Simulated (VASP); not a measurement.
System: BaO, space group P4/nmm (No. 129), 4 atoms in the cell. The cell is scaled at fixed shape and fractional positions. At 22.37 Å³/atom, a = 4.759 Å, c = 3.951 Å (tetragonal axes). Computed with VASP 6.6.1: PBE, VASP PAW PBE potentials, release 64 (Ba_sv, O), no spin polarisation, no spin-orbit coupling, 6×6×7 k mesh, 520 eV cutoff, Fermi-Dirac smearing of 0.05 eV.

At 0.0 GPa the direct gaps are 2.82 eV (Γ), 3.65 eV (M) and 3.96 eV (X).

**How does each gap move from −3.2 GPa to 4.5 GPa?**

Γ rises by 0.64 eV, M rises by 0.26 eV and X rises by 0.32 eV. Straight lines through the points have slopes of +83 at Γ, +33 at M and +42 at X (meV per GPa).

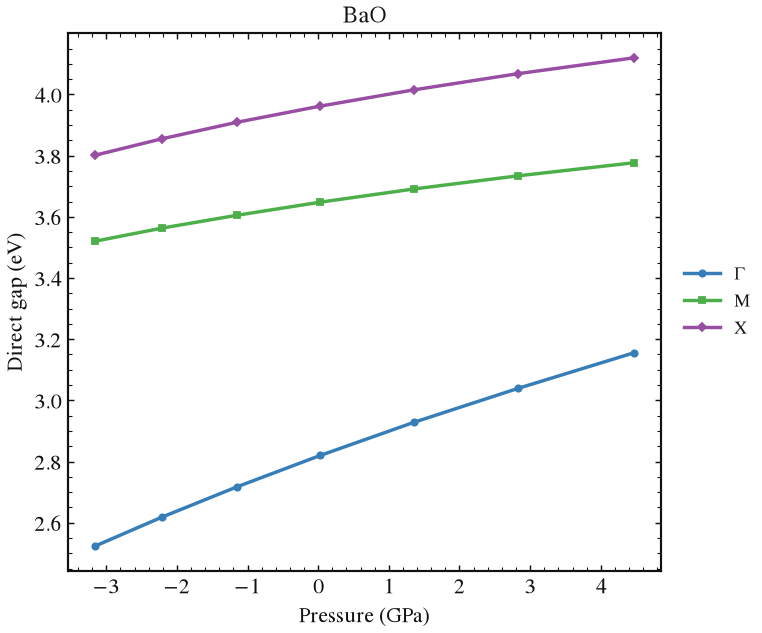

Direct gap at each named k point.

| pressure | Γ (eV) | M (eV) | X (eV) | volume (Å³/atom) |
| --- | --- | --- | --- | --- |
| −3.2 GPa | 2.52 | 3.52 | 3.80 | 23.72 |
| −2.2 GPa | 2.62 | 3.56 | 3.85 | 23.27 |
| −1.2 GPa | 2.72 | 3.61 | 3.91 | 22.82 |
| 0.0 GPa | 2.82 | 3.65 | 3.96 | 22.37 |
| 1.4 GPa | 2.93 | 3.69 | 4.01 | 21.93 |
| 2.8 GPa | 3.04 | 3.73 | 4.07 | 21.48 |
| 4.5 GPa | 3.16 | 3.78 | 4.12 | 21.03 |

The smallest gap over all k points computed is 2.46, 2.55, 2.65, 2.75, 2.86, 2.97 and 3.08 eV in turn; it lies up to 0.08 eV under the lowest value plotted. Spin-orbit coupling is left out, which matters for Ba. LDA, GGA and most meta-GGA functionals understate gaps. The usual form of BaO is rocksalt. A mesh with an odd division misses points of the zone boundary, where a smaller gap can lie.

Wall-clock times with 4 atoms in the input: PBE equation of state (6 runs), 39 to 52 s each; PBE single point, 45 s. They ran on one MPI rank of Intel Xeon 6975P-C (Granite Rapids). Launch command: `mpirun -np 1 vasp_std > vasp.out`. This isn't a like-for-like benchmark. The hosts were shared with other jobs, which can slow a run.
